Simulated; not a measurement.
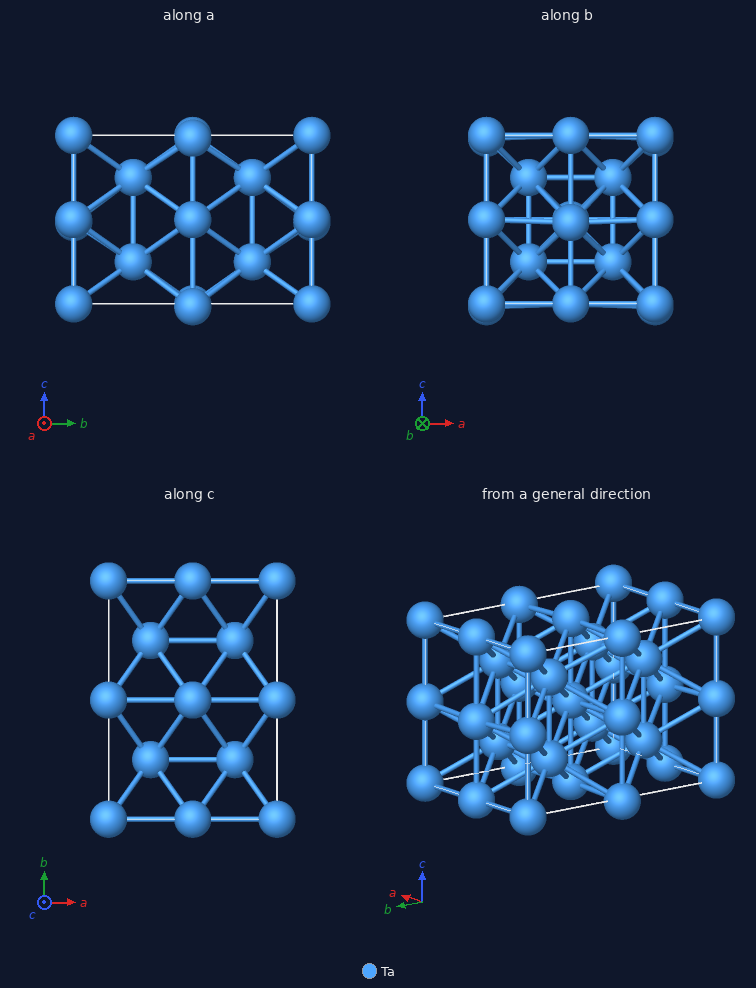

Drawn in the ball-and-stick manner and seen along the a axis, along the b axis, along the c axis and from a general direction. The box is the conventional unit cell; atoms on or close to its faces, edges and corners are drawn wherever they repeat.

Question: How many atoms does the box hold, once sharing is allowed for?

Answer: 16 (tantalum), counting shared atoms by their share.

Question: Give the crystal system and centring.

Answer: Body-centred orthorhombic.

Question: What is the coordination of Ta?

Answer: Each Ta has twelve Ta in a distorted cuboctahedral arrangement.

It goes back to a structure as deposited in the Crystallography Open Database. The cell was then strained or its atoms displaced on purpose. A calculation with the program used it as input.

The PBE single point behind this (8 atoms in its input) took 3.2 min (wall time) on one thread of Intel Xeon Platinum 8488C (Sapphire Rapids), with a peak memory of 1.8 GiB. The host was shared, so the time is rough. The program was a development build.
